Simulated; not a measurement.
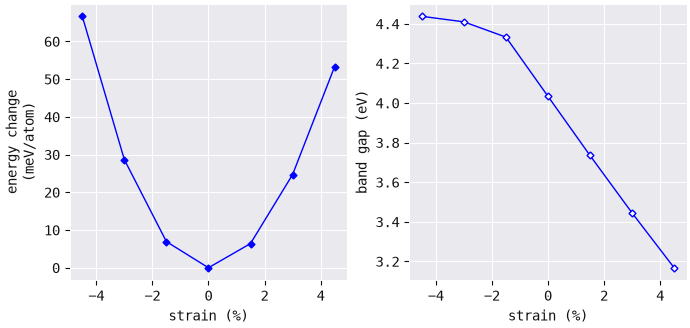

The picture above shows the energy change and band gap against strain for AlN, space group P6_3mc (No. 186).

Cell as given: a = 3.130 Å, b = 3.130 Å, c = 5.018 Å, α = 90.00°, β = 90.00°, γ = 120.00°; 4 atoms.

Method: energy, stress and cell of a relaxed crystal along a series of strains, atoms and what the cell freedom names relaxed within the symmetry; plane waves with PAW datasets, Γ-centred k mesh; energies extrapolated to zero smearing. Level: PBE, no spin polarisation.

| setting | value |
| --- | --- |
| wave cutoff | 420 eV |
| k mesh | 12×12×6 |
| occupations | Gaussian |
| smearing width | 0.02 eV |
| strain kind | biaxial in the ab plane |
| cell freedom | length and tilt of c free |

Is the starting structure at a minimum along this coordinate?

Yes: the energy rises on both sides of the starting structure, which is therefore a minimum along this path.

Does the gap close anywhere in the range?

It stays open and runs from 4.438 eV at strain −4.5 % to 3.168 eV at 4.5 %.

Wall time of the runs with 4 atoms in the input: PBE single point, 4 s; PBE cell relaxation (6 runs), 26 to 40 s each. They ran on one thread of Arm Neoverse V1. This isn't a like-for-like benchmark. The hosts were shared, and the program was a development build.
